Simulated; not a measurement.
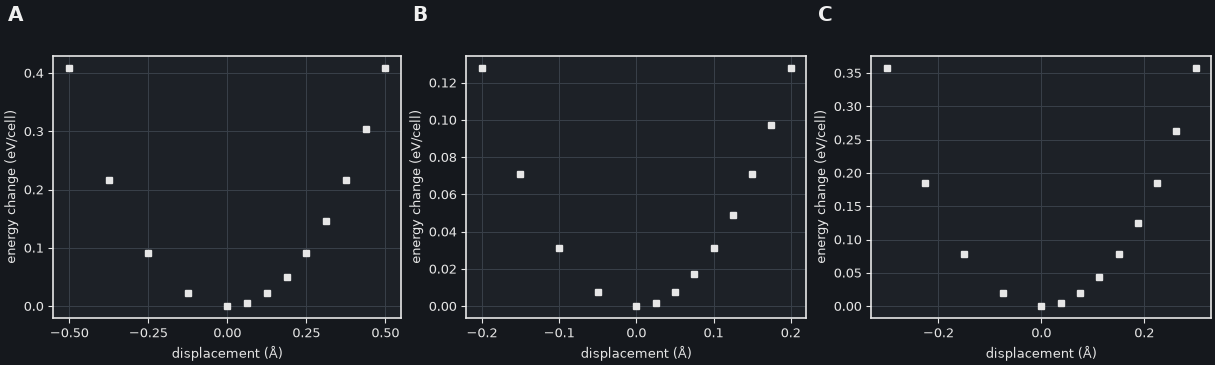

Each panel shows the energy change against displacement for one of these solids: MgS, Fm-3m (No. 225), 17.6 Å³/atom, moved element Mg, direction [0.0, -0.70711, -0.70711]; YSe, Fm-3m (No. 225), 23.8 Å³/atom, moved element Se, direction [0.0, 0.0, 1.0]; ZrC, Fm-3m (No. 225), 13.0 Å³/atom, moved element C, direction [0.0, 0.0, -1.0].

Calculation: all atoms of one element of a crystal moved along a line, all else fixed, by plane-wave density functional theory with PAW datasets, free energies less that of the undisturbed cell, pressure positive in compression; scalar-relativistic. Level: PBEsol, no spin polarisation.

Match the panels to the solids.

Answer. A is MgS (energy change from 0.0000 eV/cell to 0.4093 eV/cell); B is YSe (energy change from 0.0000 eV/cell to 0.1281 eV/cell); C is ZrC (energy change from 0.0000 eV/cell to 0.3581 eV/cell).

For MgS, limits of the calculation: reference crystal is not relaxed.

For YSe, limits of the calculation: no spin polarisation, a magnetic state may lie lower; reference crystal is not relaxed.

For ZrC, limits of the calculation: reference crystal is not relaxed.

Cost: 27 of the runs behind this (PBEsol single point; inputs of 2 atoms) needed 1.6 to 21 s of wall time each (median 14 s), on one thread of various Arm Neoverse processors. Launch command: `dft run input.yaml --threads 1 --pin off --max-ram 2560MiB --backend cpu --events-out ev --progress --plain --runs-dir out`. The hosts were shared, and the program was a development build.
